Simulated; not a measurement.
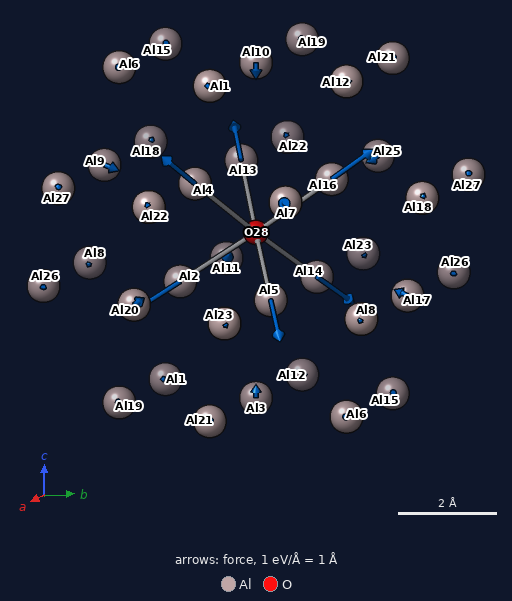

Starting geometry of a defect cell of composition Al$_{27}$O with the computed forces as blue arrows. A ball-and-stick model of the atoms within 5.0 Å of the atom that moves most (axes of the conventional cell (3 times the calculation's cell) (origin shifted)), seen slightly off an axis. Lengths and directions refer to the drawn axes.

Case: O interstitial, charge +0, atoms relaxed.

Level of theory: DFT PBE, scalar-relativistic, plane waves, PAW. Set-up: plane-wave cutoff 420 eV; k-point mesh 3 × 3 × 3; occupations gaussian; smearing width 0.1 eV; no spin polarisation; atoms relaxed in a fixed cell; force threshold 0.02 eV/Å; at most 60 steps.

Question: What follows when this structure is relaxed?

Answer: It isn't relaxed: the largest force vector, on Al atoms, is 1.27 eV/Å. The final displacements have little in common with the starting forces (cosine between the two patterns 0.07). The largest move is that of O28, 1.64 Å along −c. Largest moves by element: O 1.64 Å, Al 0.17 Å. The cell stays as it was. Among the contacts that change: Al3–O28 3.456 → 1.889 Å, Al4–O28 2.042 → 3.362 Å, Al13–O28 2.051 → 3.360 Å, Al14–O28 2.000 → 1.888 Å. New near contacts form: Al3–O28 (3.46 → 1.89 Å). Near contacts open: Al13–O28 (2.05 → 3.36 Å), Al16–O28 (2.05 → 3.36 Å), Al4–O28 (2.04 → 3.36 Å). Bond angles that change, for instance: Al2–O28–Al14 91.3° → 109.5°, Al2–O28–Al5 91.6° → 109.6°. After 12 accepted moves (13 points after the start) the energy has fallen by 1.834 eV per cell of the calculation. The largest force component goes from 1.3 to 0.014 eV/Å. 1 step only repeated the SCF at the same geometry. Cost: 110 s on 4 threads of AMD EPYC 9R14 (Zen 4) (shared host), peak memory 1.3 GiB.

Limits of the set-up: the cell has an odd number of electrons but was run without spin polarisation.
